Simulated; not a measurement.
**AlN: a failed or faulty run and its cure**

System: AlN (P6₃mc, 4 atoms in the cell).
Method of the first run: DFT, PBEsol, plane waves, PAW, no spin polarisation.

The structure derives from an entry of the Crystallography Open Database. Some settings of this run were made unusual or wrong on purpose. Text and figures count atoms from 1; the logs count them from 0 in places.

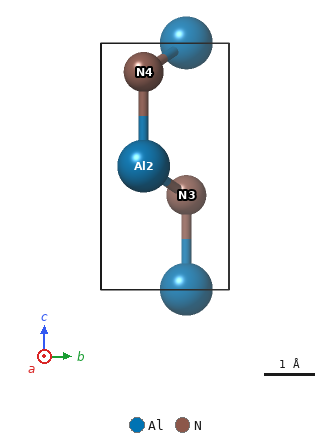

**Figure 1.** The structure (ball-and-stick view of the cell of the calculation, along the a axis; atoms are numbered from 1 in the order of the input).

Input file, the first run:
```yaml
crystal:
  lattice:
    - [2.9891449405, 0.0, 0.0]
    - [-1.4945724703, 2.5886754541, 0.0]
    - [0.0, 0.0, 4.9834165464]
  atoms:
    - { symbol: Al, position: [0.3333333333, 0.6666666667, 0.0015080761] }
    - { symbol: Al, position: [0.6666666667, 0.3333333333, 0.5015080761] }
    - { symbol: "N", position: [0.3333333333, 0.6666666667, 0.3834919239] }
    - { symbol: "N", position: [0.6666666667, 0.3333333333, 0.8834919239] }
basis:
  ecutwfc: 420
kpoints:
  mp_grid: { grid: [1, 1, 1] }
hamiltonian:
  xc: pbesol
scf:
  occupations: { method: gaussian, width: 0.05 }
  max_iter: 100
output:
  forces: true
  eigenvalues: true
  stress: true
```

Launched with:
```bash
dft run input.yaml --threads 2 --pin off --max-ram 5120MiB --backend cpu --events-out ev --progress --plain --runs-dir out
```

Hardware: 2 threads of Intel Xeon @ 2.70GHz, 189 GiB of memory available, shared host.

Output, shortened to warnings, some set-up lines, iterations and results (the first run):
```
Basis set: ecut = 420 eV, 725 PW (Γ), exchange–correlation on 40×40×72 points (8 copies of the dense FFT grid, shifted against one another)
Symmetry: 12 space group operations
k-points: 1
Initial density: superposition of atomic densities (neutral atoms: chi_scale 0, normalization atom), corrected by the library's trained network
[...]
SCF iter   1: F=—  HF=-1799.815125 eV  |F-HF|=—  |Δ(HF+E_count)|=         —  Δρ=9.10e-2  dr2=2.52e0  ethr=1.77e-3  ⟨swp⟩=6.0  Hψ=86  notcnv=0
SCF iter   2: F=—  HF=-1799.007558 eV  |F-HF|=—  |Δ(HF+E_count)|=   8.08e-1  Δρ=3.13e-2  dr2=1.33e-1  ethr=1.77e-3  ⟨swp⟩=3.0  Hψ=33  notcnv=0
SCF iter   3: F=—  HF=-1799.029696 eV  |F-HF|=—  |Δ(HF+E_count)|=   2.21e-2  Δρ=1.30e-2  dr2=2.48e-2  ethr=8.32e-4  ⟨swp⟩=2.0  Hψ=24  notcnv=0
SCF iter   4: F=—  HF=-1799.042987 eV  |F-HF|=—  |Δ(HF+E_count)|=   1.33e-2  Δρ=6.55e-4  dr2=7.52e-5  ethr=1.55e-4  ⟨swp⟩=2.0  Hψ=24  notcnv=0
SCF iter   5: F=—  HF=-1799.042950 eV  |F-HF|=—  |Δ(HF+E_count)|=   3.71e-5  Δρ=1.74e-4  dr2=5.42e-6  ethr=4.70e-7  ⟨swp⟩=2.0  Hψ=18  notcnv=0
SCF iter   6: F=-1799.042955 eV  HF=-1799.042955 eV  |F-HF|=5.16e-8  |Δ(HF+E_count)|=   4.92e-6  Δρ=2.28e-5  dr2=9.67e-8  ethr=6.25e-10  ⟨swp⟩=9.0  Hψ=96  notcnv=0
SCF 1 converged in 6 iterations: F = -1799.042955 eV  dr2 = 9.67e-8
SCF converged after 6 iterations
Free energy (F): -1799.042955 eV
Harris-Foulkes:  -1799.042955 eV  (|F-HF|=5.16e-8)
Internal energy: -1799.042955 eV  (E = F + TS)
E sigma→0 (E₀):  -1799.042955 eV
Fermi energy:    11.369104 eV
--- Per-component energies (eV) ---
  E_band       = 71.102379
  E_kinetic    = 356.147098
  E_local      = -458.282429  (includes V_loc(G=0)·N_el)
  E_nonlocal   = 104.199511
  E_hartree    = 168.473766
  E_xc         = -204.335201
  E_vxc        = -218.694045  (∫ρ·V_xc dr)
  E_paw        = -1157.671131  (= ΣΔE_a)
  E_vpaw       = -49.215409  (= ΣTr[D̂ρ^β])
  E_aug_tail   = 0.000232  (compensation charges beyond the density's cutoff)
  E_ewald      = -607.669275
  E_core_change = 0.094476  (= ΣΔE_core)
  E_smearing   = -0.000000  (= −TS)
  E_closure    = 0.000000  (closes the sum)
  Σ components = -1799.042955   (vs F -1799.042955, Δ=0.00e0)
--- Forces (eV/Å), atoms counted from 1 ---
  atom   1  Al    -0.00000000     0.00000000    -1.69752313
  atom   2  Al    -0.00000000     0.00000000    -1.69752313
  atom   3  N      0.00000000    -0.00000000     1.69805421
  atom   4  N      0.00000000    -0.00000000     1.69805421
  max |Σ_I F_I| component: 1.06e-3 eV/Å
--- Stress (GPa, compression-positive) ---
       37.858524       0.000000       0.000000
        0.000000      37.858524      -0.000000
        0.000000      -0.000000      17.643679
  P = ⅓ Tr σ = 31.1202 GPa (311.202 kbar)
```

Question: What should be changed in this input?

Answer: The input was spoiled on purpose: one k-point for a small cell (`kpoints.mp_grid.grid`). One point cannot sample the zone of a small cell. The program still converged, but the numbers can't be taken as results for the intended system.

A run of the same system that converges differs from this input as follows (lines with − go, lines with + come):
```diff
-  mp_grid: { grid: [1, 1, 1] }
+  mp_grid: { grid: [12, 12, 6] }
-  max_iter: 100
```

Output, shortened to warnings, some set-up lines, iterations and results (the second run):
```
Basis set: ecut = 420 eV, 725 PW (Γ), exchange–correlation on 40×40×72 points (8 copies of the dense FFT grid, shifted against one another)
Symmetry: 12 space group operations
k-points: 76 of 864 (time reversal used)
Initial density: superposition of atomic densities (neutral atoms: chi_scale 0, normalization atom), corrected by the library's trained network
[...]
SCF iter   1: F=—  HF=-1811.672142 eV  |F-HF|=—  |Δ(HF+E_count)|=         —  Δρ=1.10e-2  dr2=4.87e-2  ethr=1.77e-3  ⟨swp⟩=5.6  Hψ=6029  notcnv=0
SCF iter   2: F=—  HF=-1811.657799 eV  |F-HF|=—  |Δ(HF+E_count)|=   1.43e-2  Δρ=1.54e-3  dr2=9.26e-4  ethr=3.04e-4  ⟨swp⟩=3.0  Hψ=2305  notcnv=0
SCF iter   3: F=—  HF=-1811.657600 eV  |F-HF|=—  |Δ(HF+E_count)|=   1.99e-4  Δρ=5.46e-4  dr2=5.59e-5  ethr=5.79e-6  ⟨swp⟩=2.1  Hψ=1457  notcnv=0
SCF iter   4: F=—  HF=-1811.657525 eV  |F-HF|=—  |Δ(HF+E_count)|=   7.53e-5  Δρ=1.88e-5  dr2=4.30e-8  ethr=3.49e-7  ⟨swp⟩=1.0  Hψ=912  notcnv=0
SCF iter   5: F=-1811.657525 eV  HF=-1811.657525 eV  |F-HF|=3.57e-10  |Δ(HF+E_count)|=   2.15e-8  Δρ=3.05e-6  dr2=1.12e-9  ethr=2.69e-10  ⟨swp⟩=2.0  Hψ=1520  notcnv=0
SCF iter   6: F=-1811.657525 eV  HF=-1811.657525 eV  |F-HF|=1.41e-11  |Δ(HF+E_count)|=  4.85e-10  Δρ=3.20e-7  dr2=2.51e-11  ethr=6.98e-12  ⟨swp⟩=1.1  Hψ=2897  notcnv=0
SCF 1 converged in 6 iterations: F = -1811.657525 eV  dr2 = 2.51e-11
SCF converged after 6 iterations
Free energy (F): -1811.657525 eV
Harris-Foulkes:  -1811.657525 eV  (|F-HF|=1.41e-11)
Internal energy: -1811.657525 eV  (E = F + TS)
E sigma→0 (E₀):  -1811.657525 eV
Fermi energy:    10.227401 eV
--- Per-component energies (eV) ---
  E_band       = 40.117589
  E_kinetic    = 325.150453
  E_local      = -431.505669  (includes V_loc(G=0)·N_el)
  E_nonlocal   = 113.171797
  E_hartree    = 149.473308
  E_xc         = -203.607764
  E_vxc        = -217.731162  (∫ρ·V_xc dr)
  E_paw        = -1156.765040  (= ΣΔE_a)
  E_vpaw       = -47.914606  (= ΣTr[D̂ρ^β])
  E_aug_tail   = 0.000189  (compensation charges beyond the density's cutoff)
  E_ewald      = -607.669275
  E_core_change = 0.094476  (= ΣΔE_core)
  E_smearing   = -0.000000  (= −TS)
  E_closure    = 0.000000  (closes the sum)
  Σ components = -1811.657525   (vs F -1811.657525, Δ=0.00e0)
--- Forces (eV/Å), atoms counted from 1 ---
  atom   1  Al     0.00000000    -0.00000000     0.58336401
  atom   2  Al    -0.00000000     0.00000000     0.58336401
  atom   3  N     -0.00000000     0.00000000    -0.58336790
  atom   4  N      0.00000000     0.00000000    -0.58336790
  max |Σ_I F_I| component: 7.79e-6 eV/Å
--- Stress (GPa, compression-positive) ---
       27.307230       0.000000       0.000000
        0.000000      27.307230      -0.000000
        0.000000      -0.000000       6.078669
  P = ⅓ Tr σ = 20.2310 GPa (202.310 kbar)
```

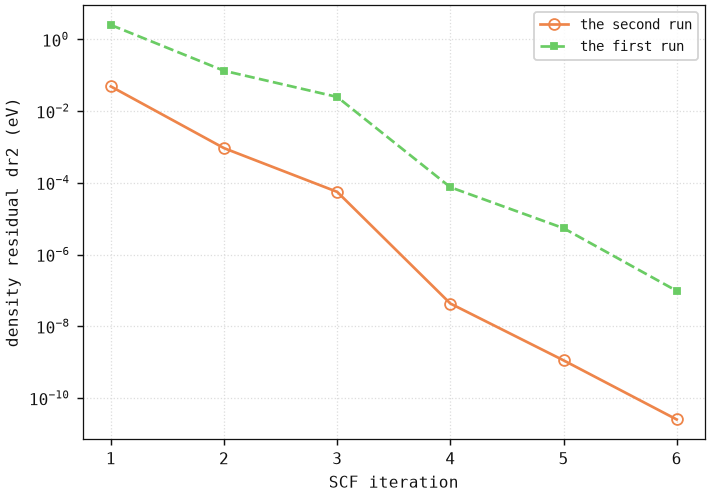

**Figure 2.** Convergence of the two runs: density residual dr2 against the SCF iteration. The second run takes 6 iterations in all, and the first run takes 6.

The two runs side by side:

| quantity | the first run | the second run |
| --- | --- | --- |
| outcome | converged | converged |
| free energy per atom (eV) | −449.7607 | −452.9144 |
| gap on the mesh (eV) | 4.31 | 4.92 |
| pressure (GPa) | 31.12 | 20.23 |
| largest force (eV/Å) | 1.698 | 0.583 |
| SCF iterations | 6 | 6 |
| irreducible k-points | 1 | 76 |
| plane waves at Γ | 725 | 725 |

The free energy of the second run is 3153.6 meV per atom lower, which comes mainly from the change of mesh; a solver setting shouldn't move a converged energy. The gap on the mesh goes from 4.31 to 4.92 eV. The pressure goes from 31.12 to 20.23 GPa. The largest force goes from 1.698 to 0.583 eV/Å. The number of SCF iterations is the same. The irreducible k-points go from 1 to 76.

Of two timed runs behind this (inputs of 4 atoms), the shorter needed 0.49 s of wall time and the longer 1.6 s, on 2 threads of Intel Xeon at 2.7 GHz. Of these: PBEsol single point, 1.6 s. The machines were shared, so the times are rough. The program was a development build.
